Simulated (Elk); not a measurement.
Start from this file.

```yaml
crystal:
  lattice:
    - [6.37600, 0.00000, 0.00000]
    - [0.00000, 6.37600, 0.00000]
    - [0.00000, 0.00000, 6.37600]
  atoms:
    - { symbol: Cs, position: [0.00000, 0.00000, 0.00000] }
    - { symbol: H, position: [0.50000, 0.00000, 0.00000] }
    - { symbol: Cs, position: [0.00000, 0.50000, 0.50000] }
    - { symbol: H, position: [0.50000, 0.50000, 0.50000] }
    - { symbol: Cs, position: [0.50000, 0.00000, 0.50000] }
    - { symbol: H, position: [0.00000, 0.00000, 0.50000] }
    - { symbol: Cs, position: [0.50000, 0.50000, 0.00000] }
    - { symbol: H, position: [0.00000, 0.50000, 0.00000] }
```

> Interpret the file: composition, symmetry and coordination.

The formula is CsH. Its lattice is face-centred cubic, its space group Fm-3m (No. 225). Prototype: rock salt (NaCl type). The cell comprises 4 formula units: 4 Cs, 4 H. The Cs atoms are each bonded to six H in an octahedral arrangement at 3.19 Å. The H atoms are each bonded to six Cs in an octahedral arrangement at 3.19 Å. The bonds build a three-dimensional framework.

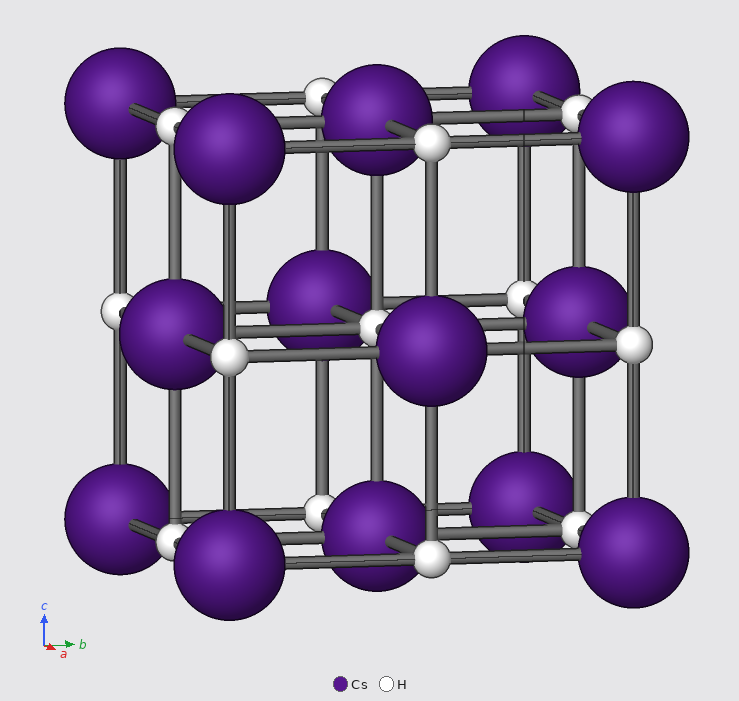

This ball-and-stick model is shown slightly off an axis. One conventional unit cell is framed, with atoms on its boundary repeated.

The model was built from a structure as deposited in the Crystallography Open Database. Earlier steps of the study may have refined or changed the cell and positions. It was set up as input for a calculation with Elk.

The Elk run behind this (2 atoms in its input) lasted 7 min of wall time on one thread (processor not recorded).
